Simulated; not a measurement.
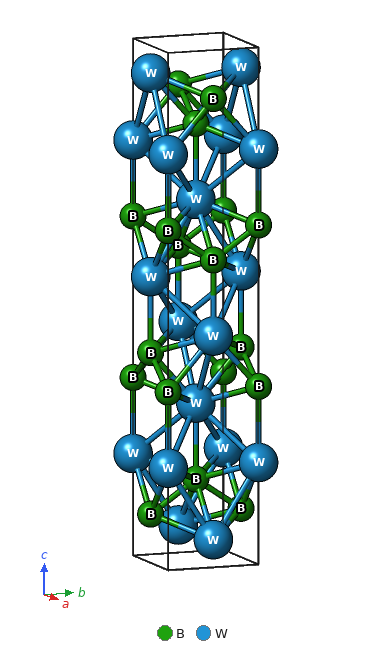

We look at a ball-and-stick model of the crystal slightly off an axis. Lines trace the edges of the conventional unit cell. Cell: a = 3.14 Å, b = 3.14 Å, c = 16.99 Å, α = 90.00°, β = 90.00°, γ = 90.00°.

The initial geometry was a structure as deposited in the Crystallography Open Database. Earlier steps of the study may have refined or changed the cell and positions. It was run through an electronic-structure code as a DFT input.

Question: State composition, symmetry and coordination.

Answer: Formula: BW. Its lattice is body-centred tetragonal, its space group I4_1/amd (No. 141). Cell content 8 B, 8 W; Z = 8. Counting atoms within bonding range gives coordination numbers of B 9 and W 13. Not all metal-metal contacts are counted.

Level of theory and settings: DFT PBE, scalar-relativistic, plane waves, PAW, a 420 eV plane-wave basis, k-points about 0.18 Å⁻¹ apart, Gaussian smearing of 0.1 eV, no spin polarisation.

Question: Is the electronic structure metallic or gapped?

Answer: A metal: bands cross the Fermi level.

Question: Predict the Bader charges.

Answer: B -0.76 e; W +0.76 e.

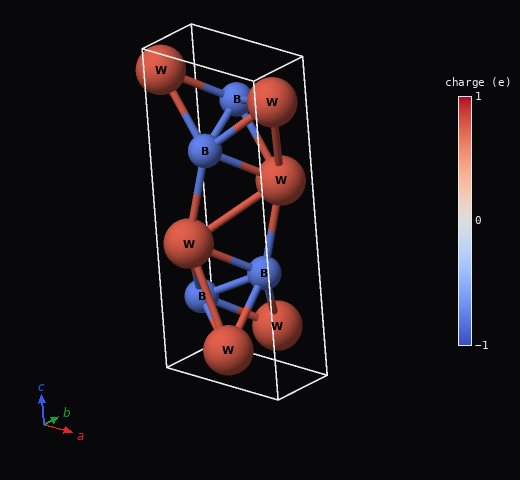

The atoms coloured by those charges. The run's cell of 8 atoms is drawn in a reduced setting, so axes and origin can differ from the first picture.

Question: Are forces and stress small enough to call this relaxed?

Answer: Yes. All forces vanish to within 0.01 eV/Å. The pressure is 0.0 GPa, close to zero.

Run time: the PBE single point behind this (8 atoms in its input) took 3.1 min (wall time) on 2 threads of Arm Neoverse V2, with a peak memory of 2.5 GiB. Launch command: `dft run input.yaml --threads 2 --pin off --max-ram 5120MiB --backend cpu --events-out ev --progress --plain --runs-dir out`. The host was shared, and the program was a development build.
